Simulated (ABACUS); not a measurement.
**Ta: geometry relaxation (part 3 of 4)**

The same run, continued: Ta (Im-3m, 1 atom in the cell); Kohn-Sham DFT of a periodic cell, HLE16, SPMS ONCV 1.0 PBE, no spin polarisation (ABACUS 3.10.1); cutoff 816.34 eV, 9×9×9 k-mesh, fermi-dirac of 0.05 eV. The structure derives from an entry of the Crystallography Open Database.

Geometry of the input (Å; fractional positions):
```
1.6513  1.6513  1.6513
-1.6513  1.6513  1.6513
-1.6513  -1.6513  1.6513
Ta 0.0000  0.0000  0.0000
```

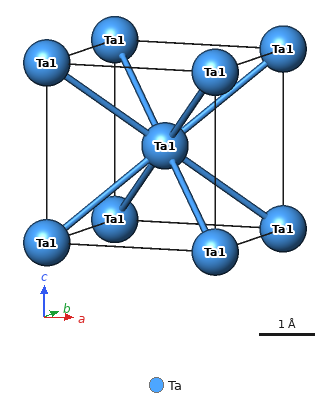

**Figure 1.** The structure as given in the input (ball-and-stick view of the cell 2 times as large as that of the calculation, set on its symmetry axes, seen slightly off an axis; atoms are numbered from 1 in the order of the input).

Log, continued:
```
----------------------------------------------------------
     Energy           Rydberg                 eV
----------------------------------------------------------
 E_KohnSham     -138.2603481019      -1881.1285416487
 E_Harris       -138.2644590497      -1881.1844739634
 E_Fermi        1.4138145071         19.2359332113
----------------------------------------------------------

 PW ALGORITHM --------------- ION=   5  ELEC=   2--------------------------------

 Density error is 0.000000676520
                          Error Threshold = 0.000000058547
----------------------------------------------------------
     Energy           Rydberg                 eV
----------------------------------------------------------
 E_KohnSham     -138.2603483224      -1881.1285446495
 E_Harris       -138.2623159191      -1881.1553151758
 E_Fermi        1.4136764238         19.2340544917
----------------------------------------------------------

 PW ALGORITHM --------------- ION=   5  ELEC=   3--------------------------------

 Density error is 0.000000003135
                          Error Threshold = 0.000000005204
----------------------------------------------------------
     Energy           Rydberg                 eV
----------------------------------------------------------
 E_KohnSham     -138.2603483576      -1881.1285451278
 E_KS(sigma->0) -138.2600006233      -1881.1238139602
 E_Harris       -138.2604495192      -1881.1299215031
 E_band         -8.0442165870        -109.4471815289
 E_one_elec     -9.6608440591        -131.4425266938
 E_Hartree      14.2000264492        193.2012714604
 E_xc           -37.4608347583       -509.6808045497
 E_Ewald        -105.3380005208      -1433.1970230096
 E_entropy(-TS) -0.0006954686        -0.0094623351
 E_descf        0.0000000000         0.0000000000
 E_exx          0.0000000000         0.0000000000
 E_Fermi        1.4135942329         19.2329362277
----------------------------------------------------------

 charge density convergence is achieved
 final etot is -1881.12854512778 eV
 EFERMI = 19.23293622769 eV

 STATE ENERGY(eV) AND OCCUPATIONS    NSPIN == 1
[... levels at 9 further k points ...]

------------------------------------------------------------------------------------------
 TOTAL-FORCE (eV/Angstrom)
------------------------------------------------------------------------------------------
                       Ta1         0.0000000000         0.0000000000         0.0000000000
------------------------------------------------------------------------------------------

----------------------------------------------------------------
 TOTAL-STRESS (KBAR)
----------------------------------------------------------------
       -34.7832123199        -0.0000000000         0.0000000000
         0.0000000000       -34.7832123199         0.0000000000
         0.0000000000         0.0000000000       -34.7832123199
----------------------------------------------------------------
 TOTAL-PRESSURE: -34.783212 KBAR

 Largest gradient in force is 0.000000 eV/A.
 Threshold is 0.020000 eV/A.

 Largest gradient in stress is 34.783212 kbar.
 Threshold is 1.000000 kbar.

 Relaxation is not converged yet!
DIRECT COORDINATES
    atom                   x                   y                   z     mag                  vx                  vy                  vz
taud_Ta1            0.0000000000        0.0000000000        0.0000000000  0.0000        0.0000000000        0.0000000000        0.0000000000

                          Volume (Bohr^3) = 98.306645
                             Volume (A^3) = 14.567524

 Lattice vectors: (Cartesian coordinate: in unit of a_0)
            +0.465863           +0.465863           +0.465863
            -0.465863           +0.465863           +0.465863
            -0.465863           -0.465863           +0.465863
 Reciprocal vectors: (Cartesian coordinate: in unit of 2 pi/a_0)
            +1.073277           -0.000000           +1.073277
            -1.073277           +1.073277           -0.000000
            +0.000000           -1.073277           +1.073277

 -------------------------------------------
 STEP OF RELAXATION : 6
 -------------------------------------------

[... set-up of the moved cell ...]

 PW ALGORITHM --------------- ION=   6  ELEC=   1--------------------------------
 Notice: Threshold on eigenvalues was too large.
 hsover_error=0.130000 > DRHO=0.000001
 Origin diag ethr = 0.010000
 New diag ethr = 0.000000

 Density error is 0.000000857940
                          Error Threshold = 0.000000010343
----------------------------------------------------------
     Energy           Rydberg                 eV
----------------------------------------------------------
 E_KohnSham     -138.2605003132      -1881.1306125907
 E_Harris       -138.2591746987      -1881.1125766798
 E_Fermi        1.4346536264         19.5194639759
----------------------------------------------------------

 PW ALGORITHM --------------- ION=   6  ELEC=   2--------------------------------

 Density error is 0.000000075988
                          Error Threshold = 0.000000006600
----------------------------------------------------------
     Energy           Rydberg                 eV
----------------------------------------------------------
 E_KohnSham     -138.2605003400      -1881.1306129550
 E_Harris       -138.2598496465      -1881.1217598159
 E_Fermi        1.4346952112         19.5200297650
----------------------------------------------------------

 PW ALGORITHM --------------- ION=   6  ELEC=   3--------------------------------

 Density error is 0.000000000379
                          Error Threshold = 0.000000000585
----------------------------------------------------------
     Energy           Rydberg                 eV
----------------------------------------------------------
 E_KohnSham     -138.2605003442      -1881.1306130114
 E_KS(sigma->0) -138.2601563545      -1881.1259327924
 E_Harris       -138.2604646058      -1881.1301267657
 E_band         -7.7691681859        -105.7049560482
 E_one_elec     -9.0608799116        -123.2795956915
 E_Hartree      14.0529362770        191.2000069981
 E_xc           -37.4827229491       -509.9786086631
 E_Ewald        -105.7691457812      -1439.0630552168
 E_entropy(-TS) -0.0006879793        -0.0093604382
 E_descf        0.0000000000         0.0000000000
 E_exx          0.0000000000         0.0000000000
 E_Fermi        1.4347210647         19.5203815210
----------------------------------------------------------

 charge density convergence is achieved
 final etot is -1881.13061301143 eV
 EFERMI = 19.52038152104 eV

 STATE ENERGY(eV) AND OCCUPATIONS    NSPIN == 1
[... levels at 9 further k points ...]

------------------------------------------------------------------------------------------
 TOTAL-FORCE (eV/Angstrom)
------------------------------------------------------------------------------------------
                       Ta1         0.0000000000         0.0000000000         0.0000000000
------------------------------------------------------------------------------------------

----------------------------------------------------------------
 TOTAL-STRESS (KBAR)
----------------------------------------------------------------
        -1.8287417556        -0.0000000000         0.0000000000
         0.0000000000        -1.8287417556         0.0000000000
         0.0000000000         0.0000000000        -1.8287417556
----------------------------------------------------------------
 TOTAL-PRESSURE: -1.828742 KBAR

 Largest gradient in force is 0.000000 eV/A.
 Threshold is 0.020000 eV/A.

 Largest gradient in stress is 1.828742 kbar.
 Threshold is 1.000000 kbar.

 Relaxation is not converged yet!
DIRECT COORDINATES
    atom                   x                   y                   z     mag                  vx                  vy                  vz
taud_Ta1            0.0000000000        0.0000000000        0.0000000000  0.0000        0.0000000000        0.0000000000        0.0000000000

                          Volume (Bohr^3) = 98.052698
                             Volume (A^3) = 14.529893

 Lattice vectors: (Cartesian coordinate: in unit of a_0)
            +0.465461           +0.465461           +0.465461
            -0.465461           +0.465461           +0.465461
            -0.465461           -0.465461           +0.465461
 Reciprocal vectors: (Cartesian coordinate: in unit of 2 pi/a_0)
            +1.074203           -0.000000           +1.074203
            -1.074203           +1.074203           -0.000000
            +0.000000           -1.074203           +1.074203

 -------------------------------------------
 STEP OF RELAXATION : 7
 -------------------------------------------

[... set-up of the moved cell ...]

 PW ALGORITHM --------------- ION=   7  ELEC=   1--------------------------------
 Notice: Threshold on eigenvalues was too large.
 hsover_error=0.130000 > DRHO=0.000003
 Origin diag ethr = 0.010000
 New diag ethr = 0.000000

 Density error is 0.000002773951
                          Error Threshold = 0.000000021338
----------------------------------------------------------
     Energy           Rydberg                 eV
----------------------------------------------------------
 E_KohnSham     -138.2604972955      -1881.1305715323
 E_Harris       -138.2628849198      -1881.1630568276
 E_Fermi        1.4393715811         19.5836550424
----------------------------------------------------------

 PW ALGORITHM --------------- ION=   7  ELEC=   2--------------------------------

 Density error is 0.000000247711
                          Error Threshold = 0.000000021338
----------------------------------------------------------
     Energy           Rydberg                 eV
----------------------------------------------------------
 E_KohnSham     -138.2604973799      -1881.1305726808
 E_Harris       -138.2616723902      -1881.1465595159
 E_Fermi        1.4392953279         19.5826175636
----------------------------------------------------------

 PW ALGORITHM --------------- ION=   7  ELEC=   3--------------------------------

 Density error is 0.000000001213
                          Error Threshold = 0.000000001905
----------------------------------------------------------
     Energy           Rydberg                 eV
----------------------------------------------------------
 E_KohnSham     -138.2604973927      -1881.1305728542
 E_KS(sigma->0) -138.2601543492      -1881.1259055091
 E_Harris       -138.2605694104      -1881.1315527061
 E_band         -7.7107703043        -104.9104121074
 E_one_elec     -8.9339955352        -121.5532451854
 E_Hartree      14.0219230501        190.7780503988
 E_xc           -37.4873611881       -510.0417151426
 E_Ewald        -105.8603776326      -1440.3043282347
 E_entropy(-TS) -0.0006860868        -0.0093346902
 E_descf        0.0000000000         0.0000000000
 E_exx          0.0000000000         0.0000000000
 E_Fermi        1.4392478664         19.5819718172
----------------------------------------------------------

 charge density convergence is achieved
 final etot is -1881.13057285419 eV
 EFERMI = 19.58197181716 eV

 STATE ENERGY(eV) AND OCCUPATIONS    NSPIN == 1
[... levels at 9 further k points ...]

------------------------------------------------------------------------------------------
 TOTAL-FORCE (eV/Angstrom)
------------------------------------------------------------------------------------------
                       Ta1         0.0000000000         0.0000000000         0.0000000000
------------------------------------------------------------------------------------------

----------------------------------------------------------------
 TOTAL-STRESS (KBAR)
----------------------------------------------------------------
         5.2426443413        -0.0000000000         0.0000000000
         0.0000000000         5.2426443413         0.0000000000
         0.0000000000         0.0000000000         5.2426443413
----------------------------------------------------------------
 TOTAL-PRESSURE: 5.242644 KBAR

 Largest gradient in force is 0.000000 eV/A.
 Threshold is 0.020000 eV/A.

 Largest gradient in stress is 5.242644 kbar.
 Threshold is 1.000000 kbar.

 Relaxation is not converged yet!
DIRECT COORDINATES
    atom                   x                   y                   z     mag                  vx                  vy                  vz
taud_Ta1            0.0000000000        0.0000000000        0.0000000000  0.0000        0.0000000000        0.0000000000        0.0000000000

                          Volume (Bohr^3) = 98.240803
                             Volume (A^3) = 14.557768

 Lattice vectors: (Cartesian coordinate: in unit of a_0)
            +0.465759           +0.465759           +0.465759
            -0.465759           +0.465759           +0.465759
            -0.465759           -0.465759           +0.465759
 Reciprocal vectors: (Cartesian coordinate: in unit of 2 pi/a_0)
            +1.073517           -0.000000           +1.073517
            -1.073517           +1.073517           -0.000000
            +0.000000           -1.073517           +1.073517

 -------------------------------------------
 STEP OF RELAXATION : 8
 -------------------------------------------

[... set-up of the moved cell ...]

 PW ALGORITHM --------------- ION=   8  ELEC=   1--------------------------------
 Notice: Threshold on eigenvalues was too large.
 hsover_error=0.130000 > DRHO=0.000001
 Origin diag ethr = 0.010000
 New diag ethr = 0.000000

 Density error is 0.000000609553
                          Error Threshold = 0.000000004833
----------------------------------------------------------
     Energy           Rydberg                 eV
----------------------------------------------------------
 E_KohnSham     -138.2605007375      -1881.1306183638
 E_Harris       -138.2615292152      -1881.1446115197
 E_Fermi        1.4359467268         19.5370575085
----------------------------------------------------------

 PW ALGORITHM --------------- ION=   8  ELEC=   2--------------------------------

 Density error is 0.000000055080
                          Error Threshold = 0.000000004689
```

Command: `OMP_NUM_THREADS=1 mpirun -np 4 abacus > log`.
